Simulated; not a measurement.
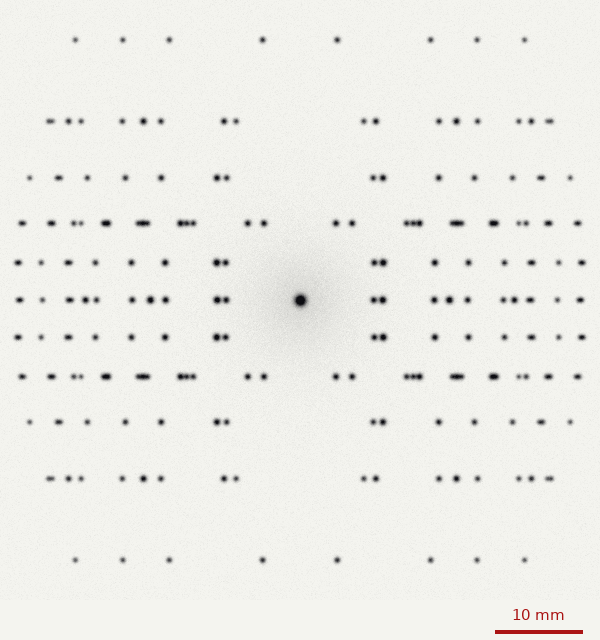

Simulated X-ray rotation photograph: Mo Kα radiation (λ = 0.7107 Å), cylindrical film of radius 30.0 mm unrolled, rotation axis vertical and normal to the beam, kinematic intensities without Lorentz or polarisation factors, the film spanning ±63° about the beam; spots down to d = 0.68 Å.

> What lattice repeat along the rotation axis do the layer lines give?

The first layer line lies 4.3 mm from the equator, so tan ν = 0.143, sin ν = 0.141 and the period is λ/sin ν = 5.03 Å. Further lines follow at 8.8, 14.0, 20.5, 29.9 mm.

The crystal is W, space group Pm-3n (No. 223), a = 5.032 Å. Structure: the geometry relaxed with DFT PBEsol, scalar-relativistic, plane waves, PAW.

> About which axis was it rotated?

About [001] (or an equivalent direction), whose length in the conventional cell is 5.032 Å.

Run time: the PBEsol cell relaxation behind this (8 atoms in its input) needed 70 s on one thread (processor not recorded). The program was a development build.
